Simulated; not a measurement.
Consider Ga$_{18}$P$_{17}$S (cell charge +1, with a compensating background) (cell with a defect).

Input file:

```
crystal:
  lattice:
    - [0.0, -6.7222579915, 6.3938254255]
    - [5.8216461915, 3.3611289958, 6.3938254255]
    - [-5.8216461915, 3.3611289958, 6.3938254255]
  atoms:
    - { symbol: Ga, position: [0.7173689314, 0.3859542307, 0.3822051569] }
    - { symbol: Ga, position: [0.3881977855, 0.3889750651, 0.7222614255] }
    - { symbol: Ga, position: [0.7223164344, 0.7225634556, 0.0546236416] }
    - { symbol: Ga, position: [0.0559314355, 0.3889585843, 0.0545399843] }
    - { symbol: Ga, position: [0.3881998277, 0.7225545461, 0.3886790405] }
    - { symbol: Ga, position: [0.7223163924, 0.054918751, 0.7222703745] }
    - { symbol: Ga, position: [0.0552793292, 0.7221152095, 0.7218179635] }
    - { symbol: Ga, position: [0.3893432907, 0.0560016066, 0.0557063495] }
    - { symbol: Ga, position: [0.055931458, 0.0548369921, 0.3886623736] }
    - { symbol: Ga, position: [0.7738052822, 0.440992595, 0.7857776849] }
    - { symbol: Ga, position: [0.4446489703, 0.4443273549, 0.1108237306] }
    - { symbol: Ga, position: [0.7792242714, 0.7871081696, 0.439609691] }
    - { symbol: Ga, position: [0.119378622, 0.4427761512, 0.4398258551] }
    - { symbol: Ga, position: [0.4443187661, 0.7786167603, 0.778324786] }
    - { symbol: Ga, position: [0.7778884607, 0.1110557741, 0.1107651987] }
    - { symbol: Ga, position: [0.1120023177, 0.7786113594, 0.1105782087] }
    - { symbol: Ga, position: [0.4446479851, 0.1111126356, 0.4440371093] }
    - { symbol: Ga, position: [0.1120015145, 0.1108699296, 0.7783188325] }
    - { symbol: S, position: [0.8478180757, 0.5124896086, 0.5172691366] }
    - { symbol: P, position: [0.5127784933, 0.5147537008, 0.8463126447] }
    - { symbol: P, position: [0.8479251531, 0.846636685, 0.1792313349] }
    - { symbol: P, position: [0.1798688318, 0.5146763304, 0.1792166464] }
    - { symbol: P, position: [0.5127780216, 0.8466088734, 0.5144582589] }
    - { symbol: P, position: [0.8479234562, 0.1795290202, 0.8463399028] }
    - { symbol: P, position: [0.1802903256, 0.8470820555, 0.8467865008] }
    - { symbol: P, position: [0.5140981371, 0.1807262129, 0.1804325874] }
    - { symbol: P, position: [0.1798688366, 0.1795130743, 0.5143792601] }
    - { symbol: P, position: [0.5692736996, 0.2358659661, 0.5705781133] }
    - { symbol: P, position: [0.236548837, 0.2359147134, 0.9028438343] }
    - { symbol: P, position: [0.5692782348, 0.5708672549, 0.2355765617] }
    - { symbol: P, position: [0.9044450057, 0.2356826457, 0.2353886874] }
    - { symbol: P, position: [0.235984615, 0.56940491, 0.5691113624] }
    - { symbol: P, position: [0.5693161584, 0.9031542244, 0.9028608373] }
    - { symbol: P, position: [0.9027387782, 0.5693504429, 0.9025689592] }
    - { symbol: P, position: [0.2365494606, 0.9031376903, 0.2356204753] }
    - { symbol: P, position: [0.9027377549, 0.9028693072, 0.5690557505] }
  host:
    lattice:
      - [3.881097461, 0.0, 0.0]
      - [-1.9405487305, 3.3611289958, 0.0]
      - [0.0, 0.0, 6.3938254255]
    atoms:
      - { symbol: Ga, position: [0.6666666667, 0.3333333333, 0.4999503398] }
      - { symbol: Ga, position: [0.3333333333, 0.6666666667, -4.96602e-05] }
      - { symbol: P, position: [0.6666666667, 0.3333333333, 0.8740496602] }
      - { symbol: P, position: [0.3333333333, 0.6666666667, 0.3740496602] }
total_charge: 1
basis:
  ecutwfc: 420
  xc_grid: 2
kpoints:
  mp_grid: { grid: [2, 2, 2], shift: [0.5, 0.5, 0.5] }
hamiltonian:
  xc: pbe
scf:
  occupations: { method: gaussian, width: 0.01 }
output:
  forces: true
  stress: false
  eigenvalues: true
  charged_corrections:
    defect_position: [0.84690544, 0.51357211, 0.51357211]
    epsilon: [[12.1749, 0.0, 0.0], [0.0, 12.1749, 0.0], [0.0, 0.0, 12.9625]]
  write_density: true
  write_potential: true
  elf: true
  volumetric_format: npy
relax:
  adjacent_minimum: "off"
  f_tol: 0.025
  max_steps: 45
```

Launched as:

```sh
dft run input.yaml --threads 4 --pin off --max-ram 10240MiB --backend cpu --events-out ev --progress --plain --runs-dir out
```

The fields are those of the run's last geometry, not of the input's.

All numbers below come from DFT PBE, scalar-relativistic, plane waves, PAW.

> What will maps of the valence pseudo-density and electron localisation function show?

Ga–P (2.36 Å): ρ is about 0.55 e/Å³ halfway; the ELF peaks at about 0.90 in the valence shell of P, 0.9 Å from its nucleus, and is about 0.80 at the midpoint.
Ga–S (2.47 Å): ρ at the midpoint is about 0.43 e/Å³; the ELF peaks at about 0.90 in the valence shell of S, 0.8 Å from its nucleus, and is about 0.65 at the midpoint.

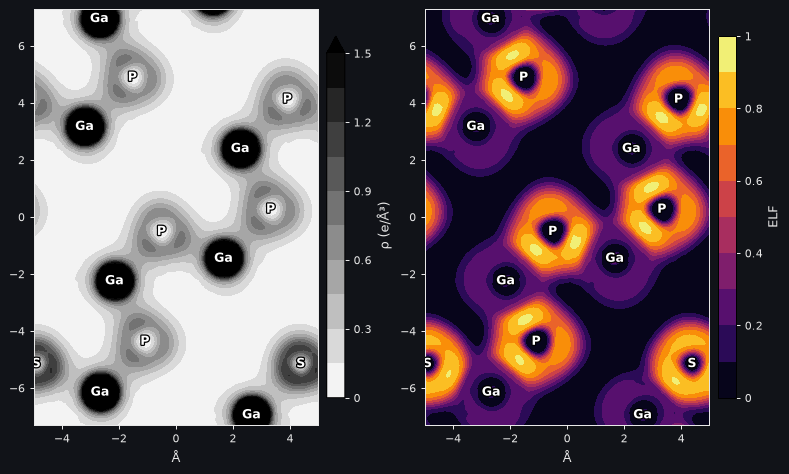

Computed valence pseudo-density and electron localisation function on the (11̄0) plane of the calculation cell, in this order. 

Core electrons are frozen (PAW), and the valence fields are smoothed inside the atomic spheres.

The PBE relaxation behind this (36 atoms in its input) took 73 s on 4 threads of Intel Xeon Platinum 8259CL (Skylake/Cascade Lake), with a peak memory of 2.9 GiB. The machine was shared with other jobs. The program was a development build.
